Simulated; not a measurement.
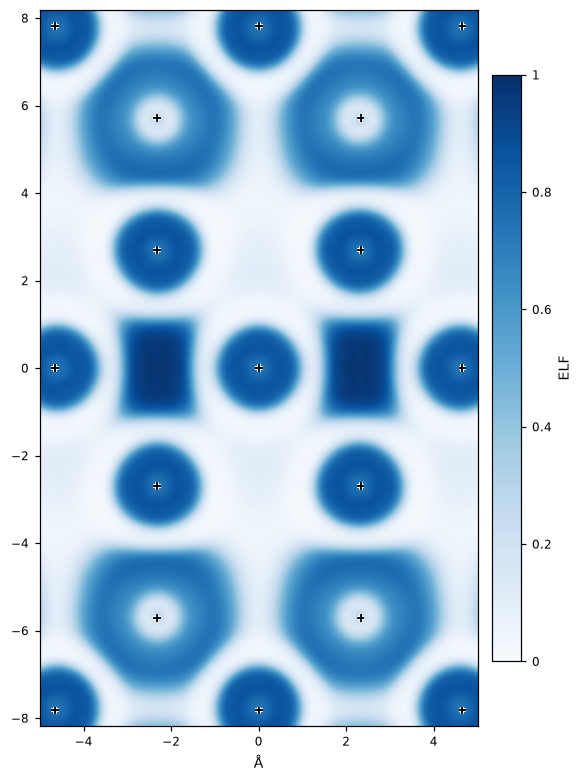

The ELF on a plane through atoms (crosses mark nuclei in the plane).

The calculation used DFT, PAW plane waves, r2SCAN.

Candidates:
A. CuS, a = 3.19 Å, b = 3.19 Å, c = 6.20 Å, α = 90.00°, β = 90.00°, γ = 120.00°. Space group P6₃/mmc; built by placing these elements on a known structure type; computed pressure about 9 GPa in this cell; computed without spin polarisation.
B. K₂PtCl₆, a = 9.56 Å, b = 9.56 Å, c = 9.56 Å, α = 90.00°, β = 90.00°, γ = 90.00°. Space group Fm-3m; not relaxed (largest force 0.5 eV/Å); computed pressure about 3 GPa in this cell.
C. Ca₂As, a = 4.66 Å, b = 4.66 Å, c = 15.65 Å, α = 90.00°, β = 90.00°, γ = 90.00°. Space group I4/mmm; not relaxed (largest force 0.6 eV/Å).

Which candidate gave the map?

Candidate C: Ca₂As on the (010) plane of the conventional cell, which holds Ca and As. Ca–As (3.02 Å): the ELF peaks at about 0.80 in the valence shell of As, 1.2 Å from its nucleus, and is about 0.45 at the midpoint. Ca–As (3.14 Å): the ELF peaks at about 0.75 in the valence shell of As, 1.2 Å from its nucleus, and is about 0.45 at the midpoint.

Timing: 3 timed runs behind this (inputs of 4 to 9 atoms) took 38 to 73 s of wall time each, on one thread (processor not recorded). The program was a development build.
